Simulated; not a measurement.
Consider C$_{3}$N$_{4}$.

```xyz
14
Lattice="6.4476 0.0000 0.0000 -3.2238 5.5838 0.0000 0.0000 0.0000 2.4220" Properties=species:S:1:pos:R:3 pbc="T T T"
C     3.0683    3.3218    1.8165
C     2.0367    0.9963    1.8165
C     4.5664    1.2657    1.8165
C     0.1555    2.2620    0.6055
C     1.1871    4.5875    0.6055
C    -1.3426    4.3181    0.6055
N    -2.0525    3.9281    1.8165
N     0.8482    1.8422    1.8165
N     1.2043    5.3972    1.8165
N     5.2763    1.6557    0.6055
N     2.3756    3.7416    0.6055
N     2.0195    0.1866    0.6055
N     3.2238    1.8612    1.8165
N     0.0000    3.7226    0.6055
```

Space group P6₃/m; a structure from a database of computed crystals, not necessarily the ambient phase.

Theory: DFT PBE, scalar-relativistic, plane waves, PAW.

Q: What can the converged valence pseudo-density and electron localisation function tell about the bonding?

A: C–N (1.46 Å): ρ is about 1.9 e/Å³ halfway; the ELF peaks at about 0.90 between the atoms; localised, covalent bonding.

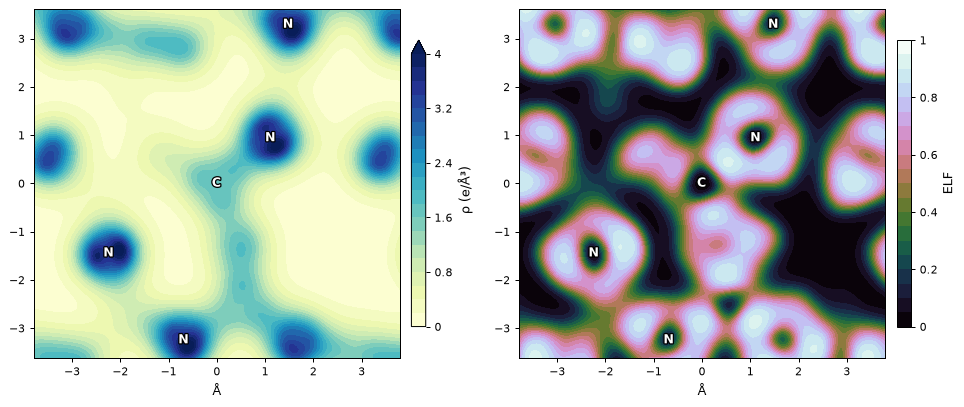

Computed valence pseudo-density and electron localisation function on the (111) plane of the conventional cell, in this order. Atoms just off the plane (C, 0.3 Å away and N, 0.3 Å away) can leave unmarked features too.

The density is the valence pseudo-density of a PAW calculation; it isn't the true density close to the nuclei.

Time and hardware: the PBE cell relaxation behind this (14 atoms in its input) took 23 s (wall time) on 4 threads of Arm Neoverse V1, with a peak memory of 0.51 GiB. The command was `dft run input.yaml --threads 4 --pin off --max-ram 9216MiB --backend cpu --events-out ev --progress --plain --runs-dir out`. The host was shared with other jobs. The program was a development build.
